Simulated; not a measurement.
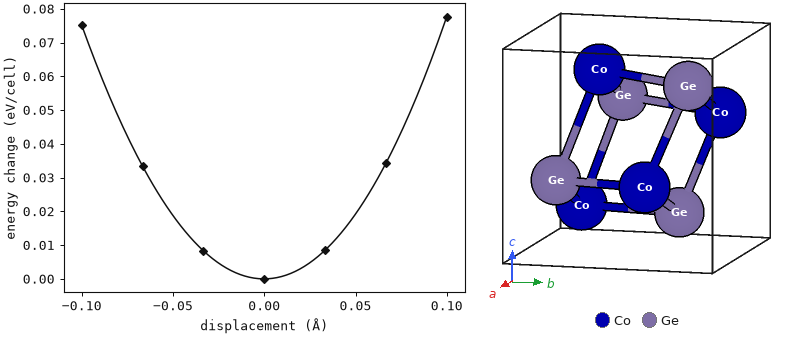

The picture above shows the energy change against displacement for CoGe, space group P2_13 (No. 198). The cell is drawn beside the plot.

The given structure:
```yaml
crystal:
  lattice:
    - [4.56754, 0.00000, 0.00000]
    - [0.00000, 4.56754, 0.00000]
    - [0.00000, 0.00000, 4.56754]
  atoms:
    - { symbol: Co, position: [0.13832, 0.13832, 0.13832] }
    - { symbol: Co, position: [0.36168, 0.86168, 0.63832] }
    - { symbol: Co, position: [0.63832, 0.36168, 0.86168] }
    - { symbol: Co, position: [0.86168, 0.63832, 0.36168] }
    - { symbol: Ge, position: [0.84006, 0.84006, 0.84006] }
    - { symbol: Ge, position: [0.65994, 0.15994, 0.34006] }
    - { symbol: Ge, position: [0.34006, 0.65994, 0.15994] }
    - { symbol: Ge, position: [0.15994, 0.34006, 0.65994] }
```

Method: one atom of a crystal moved along a line, all else fixed, by plane-wave density functional theory with PAW datasets, free energies less that of the undisturbed cell, pressure positive in compression; scalar-relativistic. Level: PBEsol, no spin polarisation.

wave cutoff 420 eV; k mesh 10×10×10; occupations Gaussian; smearing width 0.15 eV; k shift (0, 0, 0) (mesh steps); start relaxed; moved atom 5; direction (0.5774, 0.5774, 0.5774) (Cartesian unit vector).

From this curve and the settings, what does the calculation give for the force along the direction (sum over moved atoms) and pressure at the same points?

The force along the direction (sum over moved atoms) falls from 1.50 eV/Å at displacement −0.1000 Å to −1.57 eV/Å at 0.1000 Å, and changes sign near 0.000 Å. The pressure goes from 0.706 GPa at displacement −0.1000 Å to 0.150 GPa at 0.1000 Å, not monotonically, with a low of −0.026 GPa at 0.0333 Å.

| displacement (Å) | force along the direction (sum over moved atoms) (eV/Å) | pressure (GPa) |
| --- | --- | --- |
| −0.1000 | 1.50 | 0.706 |
| −0.0667 | 1.00 | 0.390 |
| −0.0333 | 0.50 | 0.162 |
| 0.0000 | 0.00 | 0.024 |
| 0.0333 | −0.51 | −0.026 |
| 0.0667 | −1.03 | 0.016 |
| 0.1000 | −1.57 | 0.150 |

Note: no spin polarisation, a magnetic state may lie lower.

Run times: 7 of the runs behind this (PBEsol single point; inputs of 8 atoms) needed 26 to 35 s of wall time each (median 26 s), on 2 threads of Arm Neoverse V1 or Intel Xeon 6975P-C (Granite Rapids). Launch command: `dft run input.yaml --threads 2 --pin off --max-ram 5120MiB --backend cpu --events-out ev --progress --plain --runs-dir out`. The hosts were shared, and the program was a development build.
